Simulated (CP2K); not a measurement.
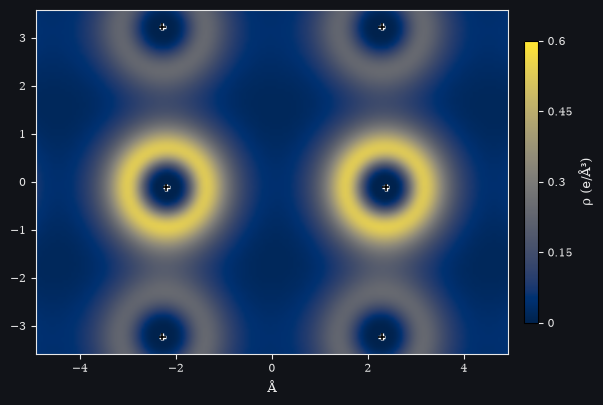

The valence charge density (pseudo) on a plane through atoms (crosses mark nuclei in the plane).

Method: Kohn-Sham DFT of a periodic cell, PBE, GTH-PBE with UZH-TZVP basis (CP2K 2026.2).

Candidates:
A. TePb, a = 4.57 Å, b = 4.57 Å, c = 4.57 Å, α = 60.00°, β = 60.00°, γ = 60.00°. Space group P1; changed on purpose from its base cell (atoms moved at random by about 0.1 A; method = GAPW); computed pressure about 3 GPa in this cell.
B. In, a = 5.78 Å, b = 3.34 Å, c = 5.51 Å, α = 90.00°, β = 90.00°, γ = 90.00°. Space group P-1; a structure from a database of computed crystals, not necessarily the ambient phase; changed on purpose from its base cell (atoms moved at random by about 0.05 A).
C. Al, a = 2.75 Å, b = 4.55 Å, c = 4.55 Å, α = 120.00°, β = 90.00°, γ = 90.00°. Space group P-1; a generated structure, not necessarily the stable one; changed on purpose from its base cell (atoms moved at random by about 0.05 A); not relaxed (largest force 0.5 eV/Å).

Q: Which candidate gave the map?

A: Candidate A: TePb on the (101̄) plane of the conventional cell, which holds Pb and Te. Te–Pb (3.11 Å): the density is about 0.22 e/Å³ at the midpoint. Te–Pb (3.35 Å): the density is about 0.15 e/Å³ at the midpoint.

Timing: 3 timed runs behind this (PBE single point; inputs of 2 atoms) took 14 s to 2.2 min of wall time each, on one thread of Arm Neoverse V2 or Intel Xeon 6975P-C (Granite Rapids). Launch command of the longest: `OMP_NUM_THREADS=1 cp2k.psmp -i in_scf.inp -o in_scf.out`. The hosts were shared with other jobs, which can slow a run.
